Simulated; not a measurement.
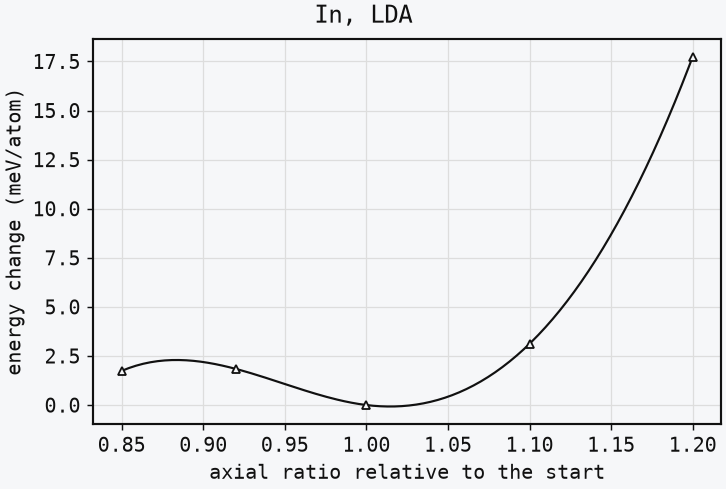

The plot gives the computed energy change against relative axial ratio for In, space group I4/mmm (No. 139).

The given structure:
```yaml
crystal:
  lattice:
    - [-1.62615, 1.62615, 2.47395]
    - [1.62615, -1.62615, 2.47395]
    - [1.62615, 1.62615, -2.47395]
  atoms:
    - { symbol: In, position: [0.00000, 0.00000, 0.00000] }
```

Computed with an electronic-structure code: deformation of a crystal at fixed volume, lengths along the axis scaled against those across it, fractional coordinates fixed, by plane-wave density functional theory with PAW datasets, free energies less that of the undisturbed cell; scalar-relativistic. Level: LDA, no spin polarisation.

```tsv
setting	value
wave cutoff	420 eV
k mesh	22×22×22
occupations	Gaussian
smearing width	0.15 eV
k shift	(0, 0, 0) (mesh steps)
start	as given
path	tetragonal
axis direction	(0, 0, 1) (Cartesian unit vector)
```

### Where does the curve of the energy change have its lowest point?

The lowest computed point is at relative axial ratio 1.00 (0.00 meV/atom), and no other minimum shows among the points.

Keep in mind: reference crystal is not relaxed; the atomic fractions, and in a volume scan the shape, are frozen while scaling, which makes layered, chain and framework solids too stiff.

The computed values:

```csv
axial ratio relative to the start,energy change (meV/atom)
0.85,1.74
0.92,1.84
1.00,0.00
1.10,3.12
1.20,17.74
```

Cost: 5 of the runs behind this (LDA single point) took 8.8 to 9.5 s of wall time each (median 9 s), on one thread (processor not recorded). The program was a development build.
